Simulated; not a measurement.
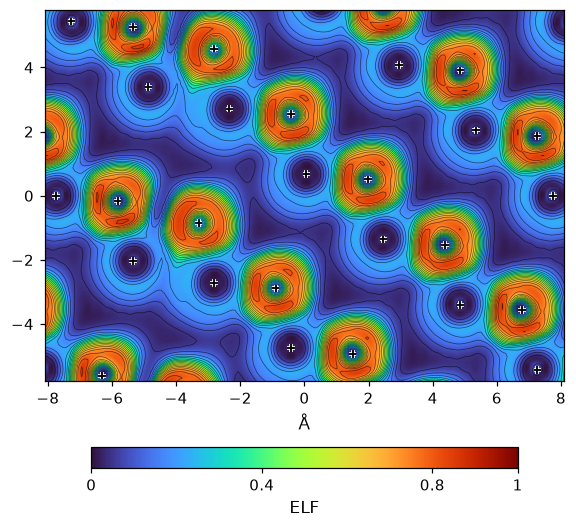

The electron localisation function on a plane through atoms (crosses mark nuclei in the plane).

Level of theory: DFT LDA, scalar-relativistic, plane waves, PAW.

Candidates:
A. GaN, a = 3.15 Å, b = 3.15 Å, c = 15.50 Å, α = 86.11°, β = 85.14°, γ = 60.00°. Space group P1; a point of a scan over the structure, not its minimum; a structure from a database of computed crystals, not necessarily the ambient phase; not relaxed (largest force 1.0 eV/Å); PAW files of the earlier set (soft_1).
B. SiO2, a = 4.16 Å, b = 4.45 Å, c = 2.66 Å, α = 90.00°, β = 90.00°, γ = 90.00°. Space group Pnnm; a point of a scan over the structure, not its minimum; a structure from a database of computed crystals, not necessarily the ambient phase; changed on purpose from its base cell (mode 4 frozen in at -0.057 Å, normal strain along y +0.0700); not relaxed (largest force 1.0 eV/Å); computed pressure about −19 GPa in this cell; PAW files of the earlier set (soft_1).

**Which system is this?**

Candidate A: GaN on the (11̄0) plane of the conventional cell, which holds Ga and N. Ga–N (1.93 Å): the ELF peaks at about 0.85 in the valence shell of N, 0.7 Å from its nucleus, and is about 0.50 at the midpoint.

Cost: of two timed runs behind this (LDA single point; inputs of 6 to 12 atoms), the shorter took 8.2 s of wall time and the longer 2.7 min, on 2 threads of Arm Neoverse N1. Launch command: `dft run input.yaml --threads 2 --pin off --max-ram 4096MiB --backend cpu --events-out ev --progress --plain --runs-dir out`. The hosts were shared, and the program was a development build.
